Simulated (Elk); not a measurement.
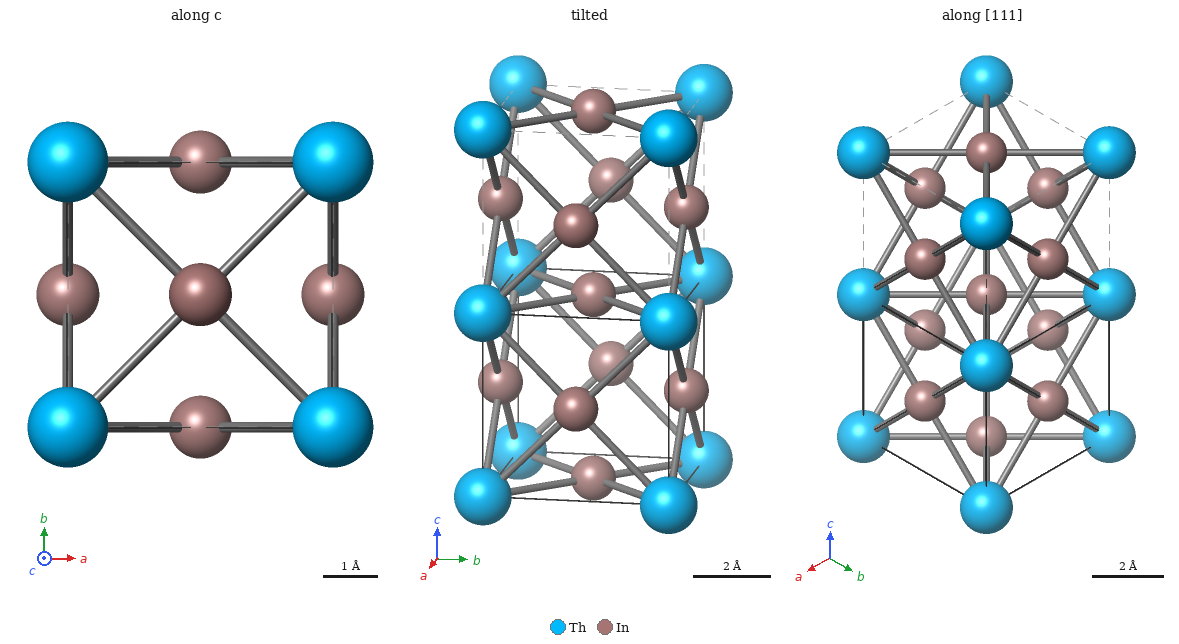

Drawn in the ball-and-stick manner and seen along the c axis, slightly off an axis and along [111]. A 1×1×2 array of cells is drawn; the conventional unit cell has the solid edges.

Explain the picture.

This is ThIn3. Space group Pm-3m (No. 221), lattice primitive cubic. Among the common structure types it is Cu₃Au (L1₂) type. Counting shared atoms by their share gives 1 Th, 3 In, or 4 atoms. Th is coordinated by twelve In in a cuboctahedral arrangement at about 3.5 Å. Each In atom has four Th in a square planar arrangement at about 3.5 Å around it. The bonds build a three-dimensional framework.

Its origin is a structure as deposited in the Crystallography Open Database. Earlier steps of the study may have refined or changed the cell and positions. It was run through Elk as a DFT input.

Run time: the Elk run behind this (4 atoms in its input) took 6.7 min of wall time on one thread of Arm Neoverse V1. The command was `OMP_NUM_THREADS=1 elk`. The host was shared with other jobs, which can slow a run.
